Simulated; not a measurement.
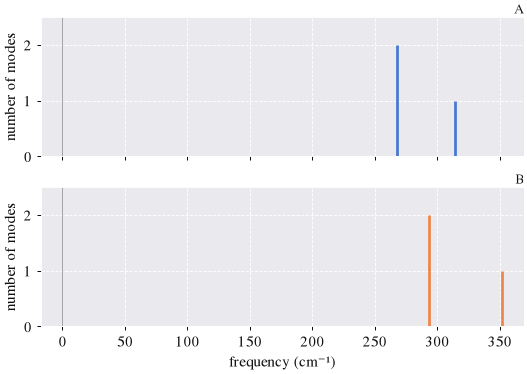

The figure compares two calculations of the zone-centre optical phonon frequencies (the three acoustic modes are left out). The first is for TiAl, space group P4/mmm (No. 123).

Cell as given: a = 2.749 Å, b = 2.749 Å, c = 3.962 Å, α = 90.00°, β = 90.00°, γ = 90.00°; 2 atoms.

Calculation: harmonic phonon frequencies at the zone centre with atoms at rest in the given cell, without the long-range term of polar modes, the three translations left out, imaginary frequencies are negative; plane waves with PAW datasets, Γ-centred k mesh. Level: PBE, no spin polarisation.

- wave cutoff: 420 eV
- k mesh: 16×16×10
- occupations: Fermi–Dirac
- smearing width: 0.15 eV
- pressure: 11 GPa
- phonon method: linear response

In the second, the cell is expanded by 6.5 % in volume, to 15.95 Å³/atom, with its shape relaxed. The second calculation uses k mesh 14×14×10.

### Which of A and B is the second calculation, and what did the change do?

A. The highest mode falls from 352.0 to 314.0 cm⁻¹ (−11 %) and the lowest optical mode falls from 293.2 to 268.0 cm⁻¹ (−8.6 %). The shift of the highest mode amounts to a Grüneisen parameter of 1.81.

For both, limits of the calculation: metal sensitive to the k mesh.

Of two timed runs behind this (PBE phonon), the shorter took 60 s of wall time and the longer 68 s, on one thread of AMD EPYC 7R43 (Zen 3). Launch command: `dft run input.yaml --threads 1 --pin off --max-ram 3072MiB --backend cpu --events-out ev --progress --plain --runs-dir out`. The hosts were shared, so the times are rough. The program was a development build.
